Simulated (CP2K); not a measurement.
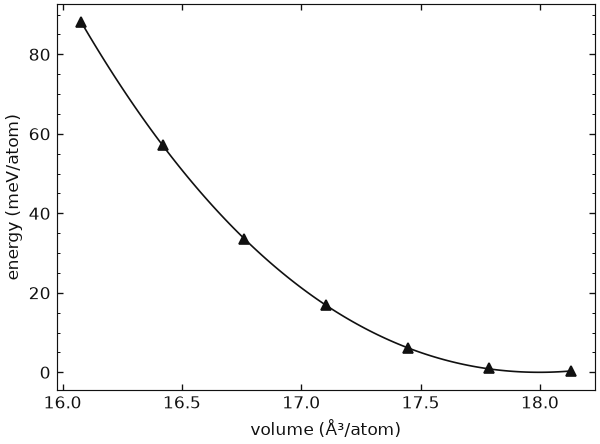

The picture above shows the energy against volume.

Calculation (CP2K 2026.2): DFT in Gaussian orbitals with a plane-wave density, collinear spins; energies at scaled volumes of the given cell, shape and fractions fixed, counted from the fit's minimum, third-order Birch-Murnaghan fit. Level: PBE, collinear spin.

Q: For which of these solids was it computed?
A. NiSb, P6_3/mmc (No. 194)
B. AlNi₃, Pm-3m (No. 221)
C. EuCd₂As₂, P-3m1 (No. 164)

A: A, NiSb: energy from 0.25 meV/atom to 88.17 meV/atom, V0 18 Å³/atom, B0 110 GPa. The others give: EuCd₂As₂, energy from 0.01 meV/atom to 47.39 meV/atom, V0 26.23 Å³/atom, B0 50.6 GPa; AlNi₃, energy from 0.00 meV/atom to 71.51 meV/atom, V0 11.37 Å³/atom, B0 179 GPa.

For EuCd₂As₂, limits of the calculation: shape and atomic fractions are frozen while scaling, which makes layered, chain and framework solids too stiff.

For NiSb, limits of the calculation: shape and atomic fractions are frozen while scaling, which makes layered, chain and framework solids too stiff.

Cost: 3 timed runs behind this (PBE equation of state; inputs of 4 to 5 atoms) took 6.4 to 11 min of wall time each, on 2 to 4 threads of various AMD EPYC, Arm Neoverse and Intel Xeon processors. The hosts were shared, so the times are rough.
